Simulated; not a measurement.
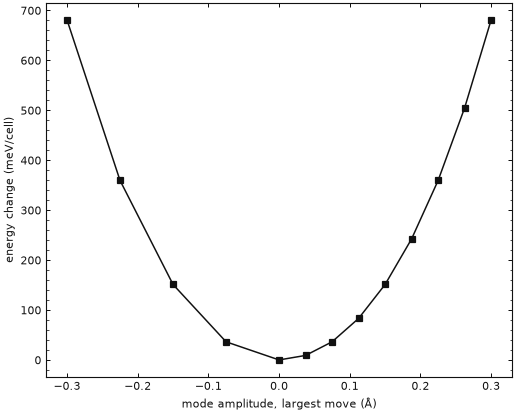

The picture above shows the energy change against mode amplitude.

Calculation: a normal mode of the cell frozen into a crystal at growing amplitude, by plane-wave density functional theory with PAW datasets, free energies less that of the undisturbed cell; scalar-relativistic. Level: PBEsol, no spin polarisation.

Q: For which of these solids was it computed?
A. Au, Fm-3m (No. 225), 17.1 Å³/atom
B. Ag, Im-3m (No. 229), 16.8 Å³/atom
C. TaO₂, P4_2/mnm (No. 136), 11.6 Å³/atom

A: C, TaO₂: energy change from 0.0 meV/cell to 680.9 meV/cell. The others give: Ag, energy change from −3.5 meV/cell to 68.6 meV/cell; Au, energy change from 0.0 meV/cell to 196.5 meV/cell.

For Au, limits of the calculation: reference crystal is not relaxed.

Cost: 27 of the runs behind this (PBEsol single point; inputs of 2 to 6 atoms) took 2.3 to 8.8 s of wall time each (median 4.6 s), on 2 threads of AMD EPYC 9R45 (Zen 5) or Intel Xeon 6975P-C (Granite Rapids). The hosts were shared, and the program was a development build.
